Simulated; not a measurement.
System: NaH (space group Fm-3m).

Calculation: plane-wave DFT, no spin polarisation; energies at scaled volumes of the given cell, shape and fractions fixed, counted from the fit's minimum, third-order Birch-Murnaghan fit. All runs: no spin polarisation.

```csv
setting,value
k mesh,9×9×9
occupations,Fermi–Dirac
smearing width,0.05 eV
potentials,built-in PAW
```

Settings that differ: r2SCAN: density cutoff 2000 eV, wave cutoff 500 eV; PBEsol: density cutoff 1680 eV, wave cutoff 420 eV.

What does the calculation give for the energy against volume, with one curve for each functional? The cases: r2SCAN; PBEsol.

The fitted equilibrium volumes, smallest first, are PBEsol 13.752, r2SCAN 13.780 Å³/atom. The fitted bulk moduli, smallest first, are PBEsol 23.9, r2SCAN 24.4 GPa.

r2SCAN:
```tsv
volume (Å³/atom)	energy (meV/atom)
13.66	0.09
13.95	0.15
14.24	1.09
14.53	2.83
14.82	5.30
15.11	8.42
15.40	12.14
```

PBEsol:
```tsv
volume (Å³/atom)	energy (meV/atom)
13.66	0.05
13.95	0.20
14.24	1.21
14.53	2.99
14.82	5.48
15.11	8.61
15.40	12.33
```

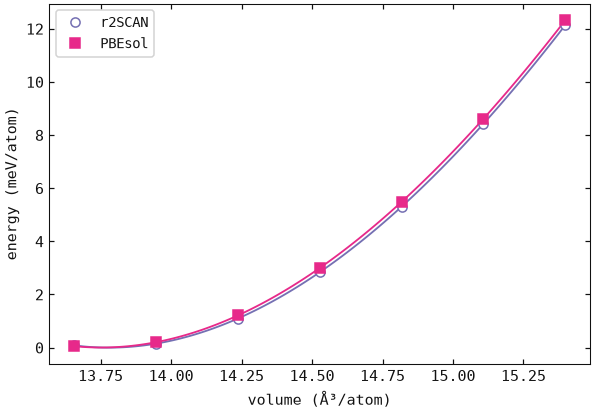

Wall time of the runs with 2 atoms in the input: PBEsol single point (7 runs), 0.48 to 0.61 s each; r2SCAN single point (7 runs), 1.2 to 1.6 s each; PBEsol equation of state, 3.8 s; r2SCAN equation of state, 9.6 s. They ran on 2 threads of Arm Neoverse V1. This isn't a like-for-like benchmark. The hosts were shared with other jobs. The program was a development build.
